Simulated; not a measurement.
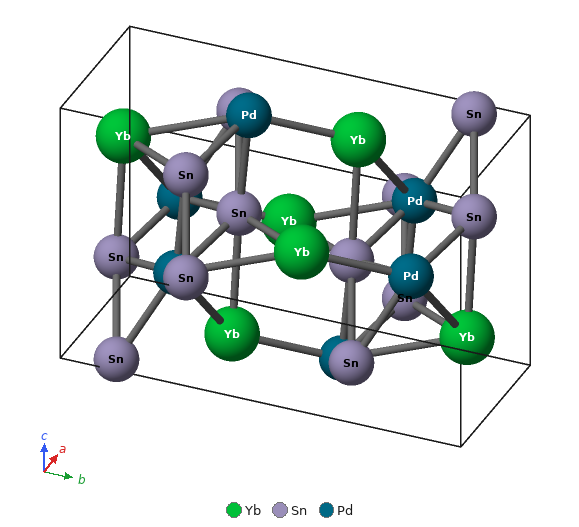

An orthographic ball-and-stick view of the structure, from a general direction. Lines trace the edges of the conventional unit cell. Cell: a = 4.439 Å, b = 11.123 Å, c = 7.409 Å, α = 90.00°, β = 90.00°, γ = 90.00°.

Write a short crystallographic description.

The structure is one of YbSn$_{2}$Pd. The space group is Cmcm (No. 63); the lattice is base-centred orthorhombic. Counting shared atoms by their share gives 4 Yb, 8 Sn, 4 Pd, or 16 atoms.

The structure comes from a structure as deposited in the Crystallography Open Database. Earlier steps of the study, as a rule a relaxation of our own, may have changed the cell and positions, so they can lie some per cent off the listed ones. An electronic-structure calculation with the program was run on it.

Time and hardware: the r2SCAN single point behind this (8 atoms in its input) needed 9.5 s (wall time) on 8 threads of Intel Xeon Platinum 8175M (Skylake/Cascade Lake), with a peak memory of 1.8 GiB. The host was shared, so the time is rough. The program was a development build.
